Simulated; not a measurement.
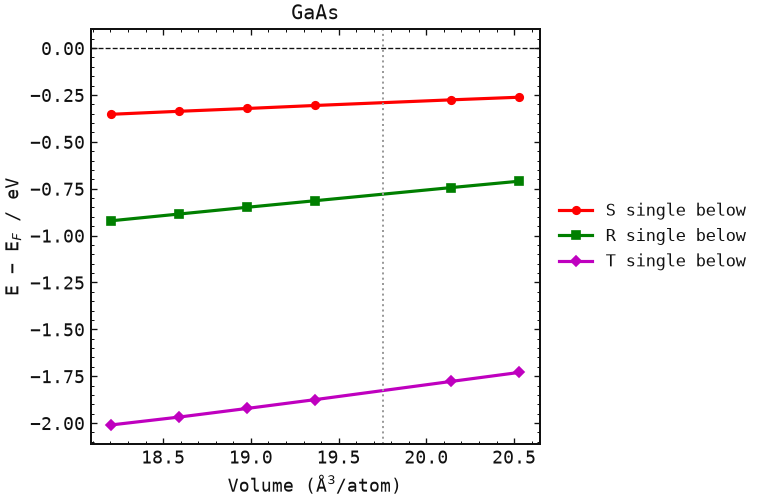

Levels at named k points against volume, from the Fermi level of each run. Each is named by its point, its degeneracy (spin aside) and its side of the Fermi level at the middle volume, where it is the nearest level on that side. One run is left out (dotted line).

System: GaAs, space group Imm2, 2 atoms in the primitive cell. The cell is scaled at fixed shape and fractional positions; at the middle volume, a = 3.91 Å, b = 3.91 Å, c = 3.91 Å, α = 101.29°, β = 95.33°, γ = 135.34°. LDA, all-electron LAPW, no spin polarisation, no spin-orbit coupling, 10×10×10 k mesh, Fermi-Dirac smearing of 0.05 eV.

| volume | S single below (eV) | R single below (eV) | T single below (eV) |
| --- | --- | --- | --- |
| 18.20 Å³/atom | −0.35 | −0.92 | −2.01 |
| 18.59 Å³/atom | −0.34 | −0.89 | −1.97 |
| 18.98 Å³/atom | −0.32 | −0.85 | −1.92 |
| 19.37 Å³/atom | −0.31 | −0.81 | −1.88 |
| 20.14 Å³/atom | −0.28 | −0.74 | −1.78 |
| 20.53 Å³/atom | −0.26 | −0.71 | −1.73 |

### Estimate the levels at 19.75 Å³/atom.

Fits against the logarithm of the volume give −0.29 eV for S single below, −0.78 eV for R single below and −1.82 eV for T single below. The run gives −0.29, −0.78 and −1.83 eV; the largest miss is under 0.01 eV.

### Does any of these levels cross the Fermi level?

No: each stays on its side over the whole range; the nearest approach is 0.26 eV.

Spin-orbit coupling is left out, which matters for As. The k mesh is thin for a metal, so its Fermi level is uncertain. The usual form of GaAs is zincblende. The Fermi level is that of this mesh and smearing. The pressure runs from −2 to −8 GPa along the series.

Cost: 7 timed runs behind this (LDA single point; inputs of 2 atoms) took 1.9 to 2 min of wall time each (median 1.9 min), on one thread of Arm Neoverse N1. Launch command: `dft run input.yaml --threads 1 --pin off --max-ram 3072MiB --backend cpu --events-out ev --progress --plain --runs-dir out`. The hosts were shared, and the program was a development build.
